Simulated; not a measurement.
## A series of single points on Ge

System: Ge (8 atoms in the cell).
Method: DFT PBEsol, scalar-relativistic, plane waves, PAW, no spin polarisation.

The 7 runs differ only in the geometry, by a shift of atoms along one path in a fixed cell. The shift s is measured from run 4: Ge8 moves along the Cartesian direction (0.58, 0.58, 0.58), and Ge1, Ge2, Ge3, Ge4, Ge5, Ge6 and Ge7 with it in fixed proportion. The structure derives from a Materials Project entry.

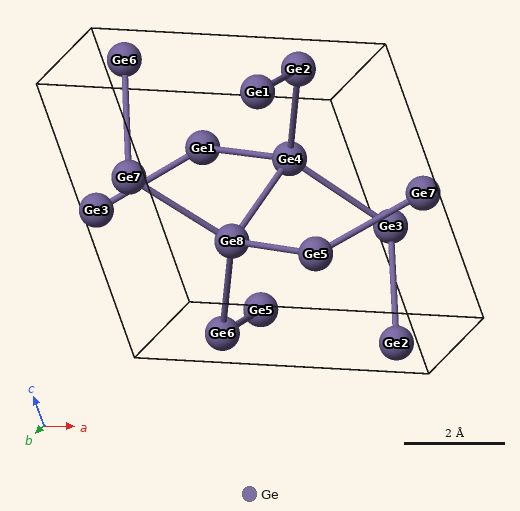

Figure 1. The structure of run 4 (ball-and-stick view of the cell of the calculation, seen at an oblique angle; atoms are numbered from 1 in the order of the input). An atom can appear more than once, as a periodic image.

### Input of run 4
```yaml
crystal:
  lattice:
    - [-3.4696630977, 3.4696630977, 3.4696630977]
    - [3.4696630977, -3.4696630977, 3.4696630977]
    - [3.4696630977, 3.4696630977, -3.4696630977]
  atoms:
    - { symbol: Ge, position: [0.4969113502, -0.0019033357, 0.7958385091] }
    - { symbol: Ge, position: [0.7958385091, 0.4969113502, -0.0019033357] }
    - { symbol: Ge, position: [-0.0019033357, 0.7958385091, 0.4969113502] }
    - { symbol: Ge, position: [0.7091534765, 0.7091534765, 0.7091534765] }
    - { symbol: Ge, position: [0.4969113502, -0.0019033357, 0.2041614909] }
    - { symbol: Ge, position: [0.2041614909, 0.4969113502, -0.0019033357] }
    - { symbol: Ge, position: [-0.0019033357, 0.2041614909, 0.4969113502] }
    - { symbol: Ge, position: [0.3008304947, 0.3008304947, 0.3008304947] }
basis:
  ecutwfc: 420
kpoints:
  mp_grid: { grid: [8, 8, 8] }
hamiltonian:
  xc: pbesol
scf:
  occupations: { method: gaussian, width: 0.15 }
output:
  forces: true
  stress: true
  eigenvalues: true
```

Command:
```bash
dft run input.yaml --threads 2 --pin off --max-ram 5120MiB --backend cpu --events-out ev --progress --plain --runs-dir out
```

Lattice vectors (Å) and fractional positions of run 4:
```
  -3.469663    3.469663    3.469663
   3.469663   -3.469663    3.469663
   3.469663    3.469663   -3.469663
Ge  0.496911 -0.001903  0.795839
Ge  0.795839  0.496911 -0.001903
Ge -0.001903  0.795839  0.496911
Ge  0.709153  0.709153  0.709153
Ge  0.496911 -0.001903  0.204161
Ge  0.204161  0.496911 -0.001903
Ge -0.001903  0.204161  0.496911
Ge  0.300830  0.300830  0.300830
```

Run 2 differs from it as follows:
```diff
-    - { symbol: Ge, position: [0.4969113502, -0.0019033357, 0.7958385091] }
-    - { symbol: Ge, position: [0.7958385091, 0.4969113502, -0.0019033357] }
-    - { symbol: Ge, position: [-0.0019033357, 0.7958385091, 0.4969113502] }
-    - { symbol: Ge, position: [0.7091534765, 0.7091534765, 0.7091534765] }
-    - { symbol: Ge, position: [0.4969113502, -0.0019033357, 0.2041614909] }
-    - { symbol: Ge, position: [0.2041614909, 0.4969113502, -0.0019033357] }
-    - { symbol: Ge, position: [-0.0019033357, 0.2041614909, 0.4969113502] }
-    - { symbol: Ge, position: [0.3008304947, 0.3008304947, 0.3008304947] }
+    - { symbol: Ge, position: [0.5061772996, 0.0038066715, 0.7958385091] }
+    - { symbol: Ge, position: [0.7958385091, 0.5061772996, 0.0038066715] }
+    - { symbol: Ge, position: [0.0038066715, 0.7958385091, 0.5061772996] }
+    - { symbol: Ge, position: [0.6941775198, 0.6941775198, 0.6941775198] }
+    - { symbol: Ge, position: [0.5061772996, 0.0038066715, 0.2041614909] }
+    - { symbol: Ge, position: [0.2041614909, 0.5061772996, 0.0038066715] }
+    - { symbol: Ge, position: [0.0038066715, 0.2041614909, 0.5061772996] }
+    - { symbol: Ge, position: [0.285854538, 0.285854538, 0.285854538] }
```

### Results, with one run withheld

```tsv
run	shift s of Ge8 (Å)	free energy per atom, from the lowest run given (meV)	pressure (GPa)	force along the path (eV/Å)
1	−0.1500	5.29	−0.08	0.714
2	−0.0900	?	?	?
3	−0.0150	0.00	−0.02	−0.090
4	0.0000	0.25	−0.03	−0.179
5	0.0150	0.67	−0.03	−0.269
6	0.0600	2.94	−0.06	−0.537
7	0.0750	4.03	−0.07	−0.626
```

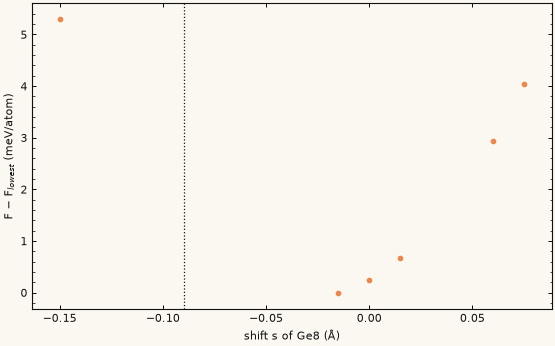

Figure 2. Free energy per atom of the runs given; the dotted line marks run 2.

Estimate the energy of run 2 from the others.

A cubic polynomial in the coordinate, fitted to the 6 runs given, misses them by under 0.01 meV per atom. With x = s + 0.0025, it reads F = 0.19721 + 20.519 x + 373.41 x² + 1.4423 x³ (meV per atom). At run 2 it gives 1.26 meV per atom, and the run itself gives 1.26. The slope of the fit gives a force −dF/ds of 0.358 eV/Å along the path (summed over the atoms that move), and the printed forces give 0.359 eV/Å. The fit has its minimum at s = −0.0300 Å.

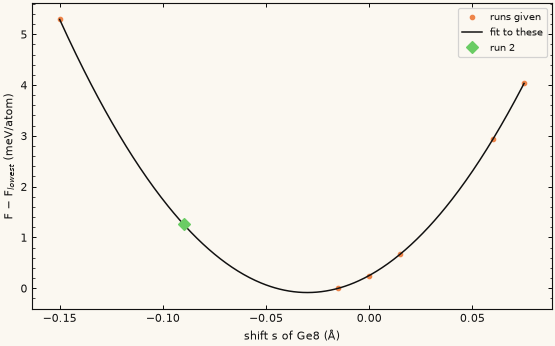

Figure 3. The fit and the withheld run.

### Output, shortened to warnings, some set-up lines, iterations and results (run 2)
```
Basis set: ecut = 420 eV, 3319 PW (Γ), exchange–correlation on 90×90×90 points (8 copies of the dense FFT grid, shifted against one another)
Symmetry: 3 space group operations
k-points: 90 of 512 (time reversal used)
Initial density: superposition of atomic densities (neutral atoms: chi_scale 0, normalization atom), corrected by the library's trained network
[...]
SCF iter   1: F=—  HF=-34027.057204 eV  |F-HF|=—  |Δ(HF+E_count)|=         —  Δρ=2.11e-3  dr2=6.13e-3  ethr=1.77e-3  ⟨swp⟩=5.3  Hψ=21263  notcnv=0
SCF iter   2: F=—  HF=-34027.051472 eV  |F-HF|=—  |Δ(HF+E_count)|=   5.73e-3  Δρ=1.49e-3  dr2=3.03e-3  ethr=5.47e-6  ⟨swp⟩=2.2  Hψ=12155  notcnv=0
SCF iter   3: F=—  HF=-34027.051815 eV  |F-HF|=—  |Δ(HF+E_count)|=   3.44e-4  Δρ=8.94e-4  dr2=5.07e-4  ethr=2.70e-6  ⟨swp⟩=2.0  Hψ=10787  notcnv=0
SCF iter   4: F=—  HF=-34027.050942 eV  |F-HF|=—  |Δ(HF+E_count)|=   8.73e-4  Δρ=3.08e-4  dr2=9.36e-5  ethr=4.53e-7  ⟨swp⟩=2.0  Hψ=10787  notcnv=0
SCF iter   5: F=—  HF=-34027.050965 eV  |F-HF|=—  |Δ(HF+E_count)|=   2.25e-5  Δρ=1.64e-4  dr2=1.99e-5  ethr=8.36e-8  ⟨swp⟩=2.0  Hψ=10783  notcnv=0
SCF iter   6: F=—  HF=-34027.050956 eV  |F-HF|=—  |Δ(HF+E_count)|=   9.38e-6  Δρ=2.19e-5  dr2=4.26e-7  ethr=1.77e-8  ⟨swp⟩=2.0  Hψ=9347  notcnv=0
SCF iter   7: F=-34027.050955 eV  HF=-34027.050955 eV  |F-HF|=6.82e-8  |Δ(HF+E_count)|=   1.91e-7  Δρ=6.63e-6  dr2=3.15e-8  ethr=8.93e-11  ⟨swp⟩=7.7  Hψ=25659  notcnv=0
SCF 1 converged in 7 iterations: F = -34027.050955 eV  dr2 = 3.15e-8
SCF converged after 7 iterations
Free energy (F): -34027.050955 eV
Harris-Foulkes:  -34027.050955 eV  (|F-HF|=6.82e-8)
Internal energy: -34027.036443 eV  (E = F + TS)
E sigma→0 (E₀):  -34027.043699 eV
Entropy (-TS):   -0.014513 eV (-1.814 meV/atom)
Fermi energy:    9.419201 eV
--- Per-component energies (eV) ---
  E_band       = -1097.012000
  E_kinetic    = 890.867865
  E_local      = -18702.912965  (includes V_loc(G=0)·N_el)
  E_nonlocal   = 3356.686855
  E_hartree    = 8187.021351
  E_xc         = -599.945148
  E_vxc        = -517.991890  (∫ρ·V_xc dr)
  E_paw        = -15828.309213  (= ΣΔE_a)
  E_vpaw       = -2497.735006  (= ΣTr[D̂ρ^β])
  E_aug_tail   = 0.002349  (compensation charges beyond the density's cutoff)
  E_ewald      = -11337.791027
  E_core_change = 7.343490  (= ΣΔE_core)
  E_smearing   = -0.014513  (= −TS)
  E_closure    = 0.000000  (closes the sum)
  Σ components = -34027.050955   (vs F -34027.050955, Δ=0.00e0)
--- Forces (eV/Å), atoms counted from 1 ---
  atom   1  Ge     0.00469455    -0.01420662    -0.04565081
  atom   2  Ge    -0.04565081     0.00469455    -0.01420662
  atom   3  Ge    -0.01420662    -0.04565081     0.00469455
  atom   4  Ge     0.05786671     0.05786671     0.05786671
  atom   5  Ge     0.01826413    -0.00875941    -0.05241139
  atom   6  Ge    -0.05241139     0.01826413    -0.00875941
  atom   7  Ge    -0.00875941    -0.05241139     0.01826413
  atom   8  Ge     0.04019908     0.04019908     0.04019908
  max |Σ_I F_I| component: 3.75e-6 eV/Å
--- Stress (GPa, compression-positive) ---
       -0.036473       0.002528       0.002528
        0.002528      -0.036473       0.002528
        0.002528       0.002528      -0.036473
  P = ⅓ Tr σ = -0.0365 GPa (-0.365 kbar)
```

Timing: 7 timed runs behind this (PBEsol single point; inputs of 8 atoms) took 12 to 14 s of wall time each (median 12 s), on 2 threads of AMD EPYC 9R45 (Zen 5). The hosts were shared, and the program was a development build.
